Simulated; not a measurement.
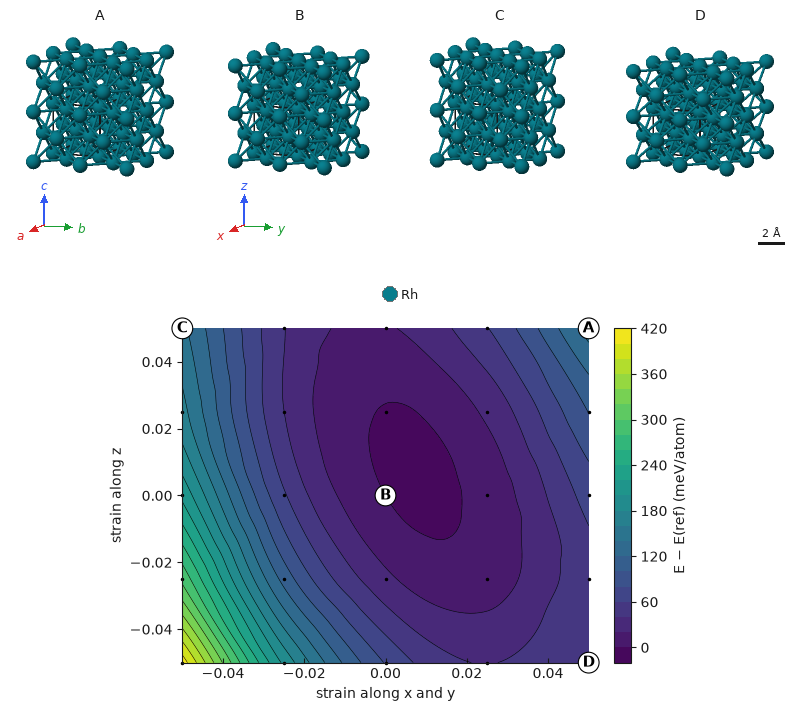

Solid Rh (Fm-3m): the cell is strained equally along x and y and separately along z, with the atoms kept at their fractional coordinates. x, y and z are the Cartesian axes of the input. The map is interpolated between the computed points (dots). The lettered frames are marked on it. A ball-and-stick model of the conventional cell (4 times the calculation's cell), repeated 2 × 2 × 2 with one cell outlined, seen slightly off an axis. Lengths and directions refer to the drawn axes.

Method: DFT PBE, scalar-relativistic, plane waves, PAW. Set-up: plane-wave cutoff 420 eV; k-point mesh 22 × 22 × 22; occupations gaussian; smearing width 0.15 eV; no spin polarisation. Energies (free energies at the smearing named) are counted from the cell as listed in its source, which wasn't relaxed.

### Describe the energy landscape.

In pairs of (strain along x and y; strain along z): the lowest computed point lies at (0.000, 0.025) (−1 meV/atom), the highest at (−0.050, −0.050) (411 meV/atom). The valley is tilted: raising the in-plane strain is made harder by raising the strain along z. Over the ranges scanned the energy rises more along the first axis, the in-plane strain. The pressure runs from −23.1 GPa at (0.050, 0.050) to 70.5 GPa at (−0.050, −0.050). The frames lie at A (0.050, 0.050): 148 meV/atom, B (0.000, 0.000): 0 meV/atom, C (−0.050, 0.050): 145 meV/atom, D (0.050, −0.050): 61 meV/atom.

Run times: 21 of the runs behind this (PBE single point) took 1.9 to 6.9 s of wall time each (median 5.2 s), on one thread of Arm Neoverse V1 or Intel Xeon Platinum 8488C (Sapphire Rapids). Launch command: `dft run input.yaml --threads 1 --pin off --max-ram 2560MiB --backend cpu --events-out ev --progress --plain --runs-dir out`. The hosts were shared with other jobs. The program was a development build.
